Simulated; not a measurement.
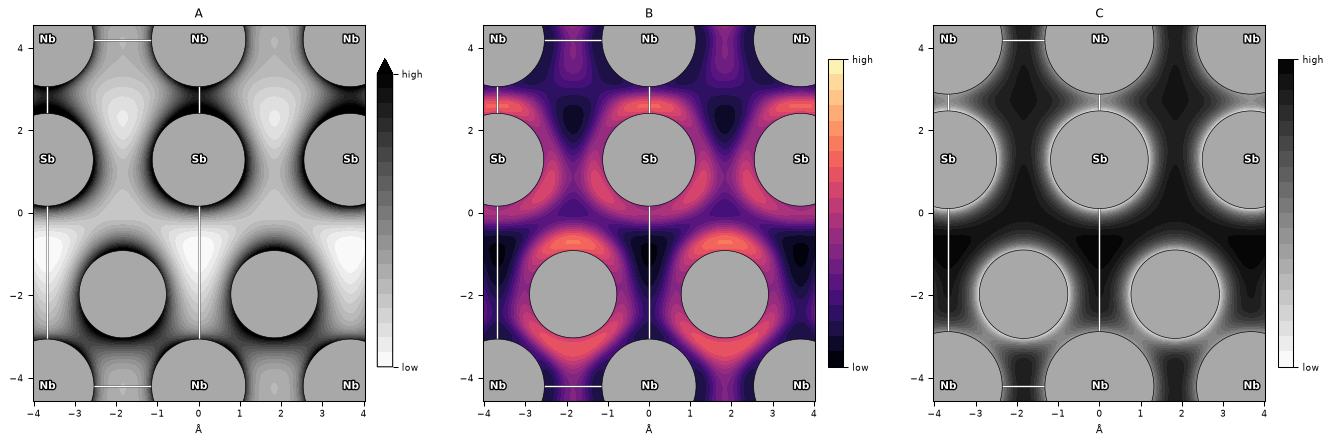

NbSb$_{2}$: 3 fields on the (100) plane of the conventional cell, with unlabelled colour scales. Grey discs cover the atomic cores.

Space group C2/m.

Theory: DFT r2SCAN, scalar-relativistic, plane waves, PAW.

```
Nb Sb
1.0
    10.28379    0.00000   -0.01256
     0.00000    3.67744    0.00000
    -4.20242    0.00000    7.27523
Nb Sb
4 8
Direct
  0.34813 0.50000 0.30926
  0.84813 0.00000 0.30926
  0.15187 0.00000 0.69074
  0.65187 0.50000 0.69074
  0.14890 0.00000 0.03555
  0.64890 0.50000 0.03555
  0.35110 0.50000 0.96445
  0.85110 0.00000 0.96445
  0.09544 0.50000 0.39076
  0.59544 0.00000 0.39076
  0.40456 0.00000 0.60924
  0.90456 0.50000 0.60924
```

Which field does each panel show? The fields are: electron localisation function, electrostatic potential energy of an electron and valence pseudo-density.

Answer. Panel A: valence pseudo-density. Panel B: electron localisation function. Panel C: electrostatic potential energy of an electron (low next to the atoms, rising into the space between them). From the grid: Nb–Sb (2.91 Å): ρ is about 0.34 e/Å³ halfway; the ELF peaks at about 0.65 between the atoms.

Timing: the r2SCAN cell relaxation behind this (6 atoms in its input) took 3.8 min (wall time) on 4 threads of Intel Xeon at 2.7 GHz, with a peak memory of 1.8 GiB. Launch command: `dft run input.yaml --threads 4 --pin off --max-ram 10240MiB --backend cpu --events-out ev --progress --plain --runs-dir out`. The host was shared, and the program was a development build.
